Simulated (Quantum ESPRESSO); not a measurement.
**Molecular dynamics of MgS (part 2 of 3)**

MgS (Fm-3m, 2 atoms in the cell); Kohn-Sham DFT of a periodic cell, PBEsol, PseudoDojo 0.4.1 SR PBEsol standard, no spin polarisation (Quantum ESPRESSO 7.5); cutoff 1142.88 eV, 6×6×6 k-mesh, fixed occupations. The structure derives from an entry of the Crystallography Open Database.

Geometry of the input (Å; fractional positions):
```
0.0000  2.6016  2.6016
2.6016  0.0000  2.6016
2.6016  2.6016  0.0000
S  0.5000  0.5000  0.5000
Mg 0.0000  0.0000  0.0000
```

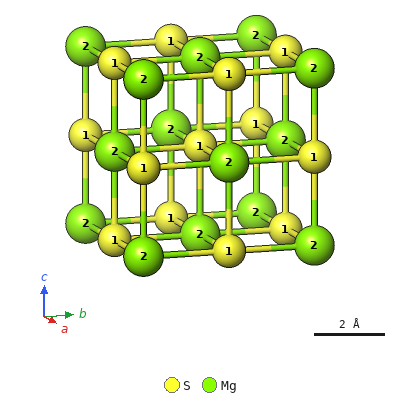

Fig. 1: The structure as given in the input (ball-and-stick view of the cell 4 times as large as that of the calculation, set on its symmetry axes, seen slightly off an axis; atoms are numbered from 1 in the order of the input). An atom can appear more than once, as a periodic image.

Log, continued
```
     kinetic energy (Ekin) =           0.00078394 Ry
     temperature           =          82.51596159 K
     Ekin + Etot (const)   =        -140.86142363 Ry

     Linear momentum :   -0.0000000000   -0.0000000000   -0.0000000000

     second order wave-functions extrapolation
     second order charge density extrapolation

     Self-consistent Calculation

     iteration #  1     ecut=    84.00 Ry     beta= 0.50
     Davidson diagonalization with overlap
     ethr =  1.00E-06,  avg # of iterations =  2.1

     Threshold (ethr) on eigenvalues was too large:
     Diagonalizing with lowered threshold

     Davidson diagonalization with overlap
     ethr =  7.18E-11,  avg # of iterations =  3.9

     End of self-consistent calculation

     Number of k-points >= 100: set verbosity='high' to print the bands.

     highest occupied, lowest unoccupied level (ev):     6.3142    9.0147

!    total energy              =    -140.86214100 Ry
     estimated scf accuracy    <          9.1E-09 Ry

     convergence has been achieved in   1 iterations

     Forces acting on atoms (cartesian axes, Ry/au):

     atom    1 type  1   force =     0.00220218   -0.00114701   -0.00458084
     atom    2 type  2   force =    -0.00220218    0.00114701    0.00458084

     Total force =     0.007369     Total SCF correction =     0.000181

     Entering Dynamics:    iteration =     7
                           time      =   0.0135 pico-seconds

ATOMIC_POSITIONS (angstrom)
S                2.5916705533        2.6068593869        2.6221175647
Mg               0.0131635903       -0.0068715467       -0.0269981537

     kinetic energy (Ekin) =           0.00071761 Ry
     temperature           =          75.53473648 K
     Ekin + Etot (const)   =        -140.86142339 Ry

     Linear momentum :   -0.0000000000   -0.0000000000   -0.0000000000

     second order wave-functions extrapolation
     second order charge density extrapolation

     Self-consistent Calculation

     iteration #  1     ecut=    84.00 Ry     beta= 0.50
     Davidson diagonalization with overlap
     ethr =  1.00E-06,  avg # of iterations =  2.1

     Threshold (ethr) on eigenvalues was too large:
     Diagonalizing with lowered threshold

     Davidson diagonalization with overlap
     ethr =  2.29E-10,  avg # of iterations =  3.1

     total energy              =    -140.86206735 Ry
     estimated scf accuracy    <       0.00000003 Ry

     iteration #  2     ecut=    84.00 Ry     beta= 0.50
     Davidson diagonalization with overlap
     ethr =  2.17E-10,  avg # of iterations =  2.1

     End of self-consistent calculation

     Number of k-points >= 100: set verbosity='high' to print the bands.

     highest occupied, lowest unoccupied level (ev):     6.3145    9.0148

!    total energy              =    -140.86206735 Ry
     estimated scf accuracy    <          8.5E-11 Ry

     convergence has been achieved in   2 iterations

     Forces acting on atoms (cartesian axes, Ry/au):

     atom    1 type  1   force =     0.00251022   -0.00130689   -0.00524402
     atom    2 type  2   force =    -0.00251022    0.00130689    0.00524402

     Total force =     0.008427     Total SCF correction =     0.000012

     Entering Dynamics:    iteration =     8
                           time      =   0.0155 pico-seconds

ATOMIC_POSITIONS (angstrom)
S                2.5904584162        2.6074923673        2.6245979205
Mg               0.0147624841       -0.0077064923       -0.0302699169

     kinetic energy (Ekin) =           0.00064420 Ry
     temperature           =          67.80764712 K
     Ekin + Etot (const)   =        -140.86142315 Ry

     Linear momentum :   -0.0000000000   -0.0000000000   -0.0000000000

     second order wave-functions extrapolation
     second order charge density extrapolation

     Self-consistent Calculation

     iteration #  1     ecut=    84.00 Ry     beta= 0.50
     Davidson diagonalization with overlap
     ethr =  1.00E-06,  avg # of iterations =  2.1

     Threshold (ethr) on eigenvalues was too large:
     Diagonalizing with lowered threshold

     Davidson diagonalization with overlap
     ethr =  7.52E-11,  avg # of iterations =  3.7

     total energy              =    -140.86198875 Ry
     estimated scf accuracy    <       0.00000001 Ry

     iteration #  2     ecut=    84.00 Ry     beta= 0.50
     Davidson diagonalization with overlap
     ethr =  6.89E-11,  avg # of iterations =  2.0

     End of self-consistent calculation

     Number of k-points >= 100: set verbosity='high' to print the bands.

     highest occupied, lowest unoccupied level (ev):     6.3145    9.0148

!    total energy              =    -140.86198876 Ry
     estimated scf accuracy    <          4.6E-11 Ry

     convergence has been achieved in   2 iterations

     Forces acting on atoms (cartesian axes, Ry/au):

     atom    1 type  1   force =     0.00280829   -0.00146184   -0.00589386
     atom    2 type  2   force =    -0.00280829    0.00146184    0.00589386

     Total force =     0.009462     Total SCF correction =     0.000007

     Entering Dynamics:    iteration =     9
                           time      =   0.0174 pico-seconds

ATOMIC_POSITIONS (angstrom)
S                2.5893276501        2.6080829903        2.6269075001
Mg               0.0162540439       -0.0084855655       -0.0333164145

     kinetic energy (Ekin) =           0.00056585 Ry
     temperature           =          59.56028941 K
     Ekin + Etot (const)   =        -140.86142291 Ry

     Linear momentum :    0.0000000000    0.0000000000   -0.0000000000

     second order wave-functions extrapolation
     second order charge density extrapolation

     Self-consistent Calculation

     iteration #  1     ecut=    84.00 Ry     beta= 0.50
     Davidson diagonalization with overlap
     ethr =  1.00E-06,  avg # of iterations =  2.1

     Threshold (ethr) on eigenvalues was too large:
     Diagonalizing with lowered threshold

     Davidson diagonalization with overlap
     ethr =  1.78E-11,  avg # of iterations =  4.2

     End of self-consistent calculation

     Number of k-points >= 100: set verbosity='high' to print the bands.

     highest occupied, lowest unoccupied level (ev):     6.3146    9.0149

!    total energy              =    -140.86190751 Ry
     estimated scf accuracy    <          5.1E-10 Ry

     convergence has been achieved in   1 iterations

     Forces acting on atoms (cartesian axes, Ry/au):

     atom    1 type  1   force =     0.00307799   -0.00160200   -0.00648809
     atom    2 type  2   force =    -0.00307799    0.00160200    0.00648809

     Total force =     0.010405     Total SCF correction =     0.000034

     Entering Dynamics:    iteration =    10
                           time      =   0.0194 pico-seconds

ATOMIC_POSITIONS (angstrom)
S                2.5882860696        2.6086271951        2.6290290855
Mg               0.0176279617       -0.0092034098       -0.0361149344

     kinetic energy (Ekin) =           0.00048479 Ry
     temperature           =          51.02772267 K
     Ekin + Etot (const)   =        -140.86142272 Ry

     Linear momentum :    0.0000000000    0.0000000000   -0.0000000000

     second order wave-functions extrapolation
     second order charge density extrapolation

     Self-consistent Calculation

     iteration #  1     ecut=    84.00 Ry     beta= 0.50
     Davidson diagonalization with overlap
     ethr =  1.00E-06,  avg # of iterations =  2.1

     Threshold (ethr) on eigenvalues was too large:
     Diagonalizing with lowered threshold

     Davidson diagonalization with overlap
     ethr =  1.96E-11,  avg # of iterations =  4.0

     End of self-consistent calculation

     Number of k-points >= 100: set verbosity='high' to print the bands.

     highest occupied, lowest unoccupied level (ev):     6.3147    9.0149

!    total energy              =    -140.86182595 Ry
     estimated scf accuracy    <          1.9E-09 Ry

     convergence has been achieved in   1 iterations

     Forces acting on atoms (cartesian axes, Ry/au):

     atom    1 type  1   force =     0.00332969   -0.00173305   -0.00704891
     atom    2 type  2   force =    -0.00332969    0.00173305    0.00704891

     Total force =     0.011294     Total SCF correction =     0.000091

     Entering Dynamics:    iteration =    11
                           time      =   0.0213 pico-seconds

ATOMIC_POSITIONS (angstrom)
S                2.5873409677        2.6091211841        2.6309464269
Mg               0.0188746174       -0.0098550159       -0.0386440423

     kinetic energy (Ekin) =           0.00040341 Ry
     temperature           =          42.46186462 K
     Ekin + Etot (const)   =        -140.86142254 Ry

     Linear momentum :    0.0000000000    0.0000000000   -0.0000000000

     second order wave-functions extrapolation
     second order charge density extrapolation

     Self-consistent Calculation

     iteration #  1     ecut=    84.00 Ry     beta= 0.50
     Davidson diagonalization with overlap
     ethr =  1.00E-06,  avg # of iterations =  2.2

     Threshold (ethr) on eigenvalues was too large:
     Diagonalizing with lowered threshold

     Davidson diagonalization with overlap
     ethr =  6.07E-11,  avg # of iterations =  3.3

     End of self-consistent calculation

     Number of k-points >= 100: set verbosity='high' to print the bands.

     highest occupied, lowest unoccupied level (ev):     6.3146    9.0150

!    total energy              =    -140.86174647 Ry
     estimated scf accuracy    <          9.6E-09 Ry

     convergence has been achieved in   1 iterations

     Forces acting on atoms (cartesian axes, Ry/au):

     atom    1 type  1   force =     0.00354904   -0.00184718   -0.00754365
     atom    2 type  2   force =    -0.00354904    0.00184718    0.00754365

     Total force =     0.012076     Total SCF correction =     0.000222

     Entering Dynamics:    iteration =    12
                           time      =   0.0232 pico-seconds

ATOMIC_POSITIONS (angstrom)
S                2.5864987000        2.6095616507        2.6326451892
Mg               0.0199856275       -0.0104360222       -0.0408848289

     kinetic energy (Ekin) =           0.00032412 Ry
     temperature           =          34.11666492 K
     Ekin + Etot (const)   =        -140.86142234 Ry

     Linear momentum :    0.0000000000   -0.0000000000   -0.0000000000

     second order wave-functions extrapolation
     second order charge density extrapolation

     Self-consistent Calculation

     iteration #  1     ecut=    84.00 Ry     beta= 0.50
     Davidson diagonalization with overlap
     ethr =  1.00E-06,  avg # of iterations =  2.2

     Threshold (ethr) on eigenvalues was too large:
     Diagonalizing with lowered threshold

     Davidson diagonalization with overlap
     ethr =  2.71E-10,  avg # of iterations =  2.3

     total energy              =    -140.86167138 Ry
     estimated scf accuracy    <       0.00000005 Ry

     iteration #  2     ecut=    84.00 Ry     beta= 0.50
     Davidson diagonalization with overlap
     ethr =  2.87E-10,  avg # of iterations =  2.0

     End of self-consistent calculation

     Number of k-points >= 100: set verbosity='high' to print the bands.

     highest occupied, lowest unoccupied level (ev):     6.3148    9.0150

!    total energy              =    -140.86167139 Ry
     estimated scf accuracy    <          1.0E-10 Ry

     convergence has been achieved in   2 iterations

     Forces acting on atoms (cartesian axes, Ry/au):

     atom    1 type  1   force =     0.00375890   -0.00195684   -0.00801685
     atom    2 type  2   force =    -0.00375890    0.00195684    0.00801685

     Total force =     0.012824     Total SCF correction =     0.000016

     Entering Dynamics:    iteration =    13
                           time      =   0.0252 pico-seconds

ATOMIC_POSITIONS (angstrom)
S                2.5857653476        2.6099454172        2.6341116612
Mg               0.0209529708       -0.0109422372       -0.0428192083

     kinetic energy (Ekin) =           0.00024919 Ry
     temperature           =          26.22940925 K
     Ekin + Etot (const)   =        -140.86142220 Ry

     Linear momentum :    0.0000000000    0.0000000000   -0.0000000000

     second order wave-functions extrapolation
     second order charge density extrapolation

     Self-consistent Calculation

     iteration #  1     ecut=    84.00 Ry     beta= 0.50
     Davidson diagonalization with overlap
     ethr =  1.00E-06,  avg # of iterations =  2.1

     Threshold (ethr) on eigenvalues was too large:
     Diagonalizing with lowered threshold

     Davidson diagonalization with overlap
     ethr =  5.96E-11,  avg # of iterations =  3.0

     total energy              =    -140.86160295 Ry
     estimated scf accuracy    <       0.00000001 Ry

     iteration #  2     ecut=    84.00 Ry     beta= 0.50
     Davidson diagonalization with overlap
     ethr =  6.64E-11,  avg # of iterations =  2.0

     End of self-consistent calculation

     Number of k-points >= 100: set verbosity='high' to print the bands.

     highest occupied, lowest unoccupied level (ev):     6.3148    9.0151

!    total energy              =    -140.86160295 Ry
     estimated scf accuracy    <          3.1E-11 Ry

     convergence has been achieved in   2 iterations

     Forces acting on atoms (cartesian axes, Ry/au):

     atom    1 type  1   force =     0.00392742   -0.00204470   -0.00839837
     atom    2 type  2   force =    -0.00392742    0.00204470    0.00839837

     Total force =     0.013427     Total SCF correction =     0.000007

     Entering Dynamics:    iteration =    14
                           time      =   0.0271 pico-seconds

ATOMIC_POSITIONS (angstrom)
S                2.5851457932        2.6102699381        2.6353347882
Mg               0.0217702065       -0.0113703030       -0.0444325987

     kinetic energy (Ekin) =           0.00018085 Ry
     temperature           =          19.03622600 K
     Ekin + Etot (const)   =        -140.86142210 Ry

     Linear momentum :   -0.0000000000    0.0000000000   -0.0000000000

     second order wave-functions extrapolation
     second order charge density extrapolation

     Self-consistent Calculation

     iteration #  1     ecut=    84.00 Ry     beta= 0.50
     Davidson diagonalization with overlap
     ethr =  1.00E-06,  avg # of iterations =  2.1

     Threshold (ethr) on eigenvalues was too large:
     Diagonalizing with lowered threshold

     Davidson diagonalization with overlap
     ethr =  4.12E-12,  avg # of iterations =  4.0

     End of self-consistent calculation

     Number of k-points >= 100: set verbosity='high' to print the bands.

     highest occupied, lowest unoccupied level (ev):     6.3149    9.0151

!    total energy              =    -140.86154319 Ry
     estimated scf accuracy    <          5.4E-10 Ry

     convergence has been achieved in   1 iterations

     Forces acting on atoms (cartesian axes, Ry/au):

     atom    1 type  1   force =     0.00407731   -0.00212292   -0.00873691
     atom    2 type  2   force =    -0.00407731    0.00212292    0.00873691

     Total force =     0.013962     Total SCF correction =     0.000051

     Entering Dynamics:    iteration =    15
                           time      =   0.0290 pico-seconds

ATOMIC_POSITIONS (angstrom)
S                2.5846443800        2.6105329467        2.6363047609
Mg               0.0224316058       -0.0117172299       -0.0457120607

     kinetic energy (Ekin) =           0.00012121 Ry
     temperature           =          12.75873995 K
     Ekin + Etot (const)   =        -140.86142198 Ry

     Linear momentum :    0.0000000000    0.0000000000   -0.0000000000

     second order wave-functions extrapolation
     second order charge density extrapolation

     Self-consistent Calculation

     iteration #  1     ecut=    84.00 Ry     beta= 0.50
     Davidson diagonalization with overlap
     ethr =  1.00E-06,  avg # of iterations =  2.0

     Threshold (ethr) on eigenvalues was too large:
     Diagonalizing with lowered threshold

     Davidson diagonalization with overlap
     ethr =  1.03E-11,  avg # of iterations =  3.3

     End of self-consistent calculation

     Number of k-points >= 100: set verbosity='high' to print the bands.

     highest occupied, lowest unoccupied level (ev):     6.3149    9.0151

!    total energy              =    -140.86149393 Ry
     estimated scf accuracy    <          1.9E-09 Ry

     convergence has been achieved in   1 iterations

     Forces acting on atoms (cartesian axes, Ry/au):

     atom    1 type  1   force =     0.00419393   -0.00218382   -0.00899669
     atom    2 type  2   force =    -0.00419393    0.00218382    0.00899669

     Total force =     0.014373     Total SCF correction =     0.000102

     Entering Dynamics:    iteration =    16
                           time      =   0.0310 pico-seconds

ATOMIC_POSITIONS (angstrom)
S                2.5842644869        2.6107326786        2.6370140521
Mg               0.0229327114       -0.0119806903       -0.0466476656

     kinetic energy (Ekin) =           0.00007205 Ry
     temperature           =           7.58338383 K
     Ekin + Etot (const)   =        -140.86142189 Ry

     Linear momentum :    0.0000000000    0.0000000000    0.0000000000

     second order wave-functions extrapolation
     second order charge density extrapolation

     Self-consistent Calculation

     iteration #  1     ecut=    84.00 Ry     beta= 0.50
     Davidson diagonalization with overlap
     ethr =  1.00E-06,  avg # of iterations =  2.0

     Threshold (ethr) on eigenvalues was too large:
     Diagonalizing with lowered threshold

     Davidson diagonalization with overlap
     ethr =  4.06E-11,  avg # of iterations =  2.7

     End of self-consistent calculation

     Number of k-points >= 100: set verbosity='high' to print the bands.

     highest occupied, lowest unoccupied level (ev):     6.3149    9.0152
```

The PBEsol dynamics run behind this (2 atoms in its input) took 6.2 min (wall time) on one thread of AMD EPYC 7B13 (Zen 3). Launch command: `OMP_NUM_THREADS=1 pw.x -in pw.in > pw.out`. The host was shared, so the time is rough.
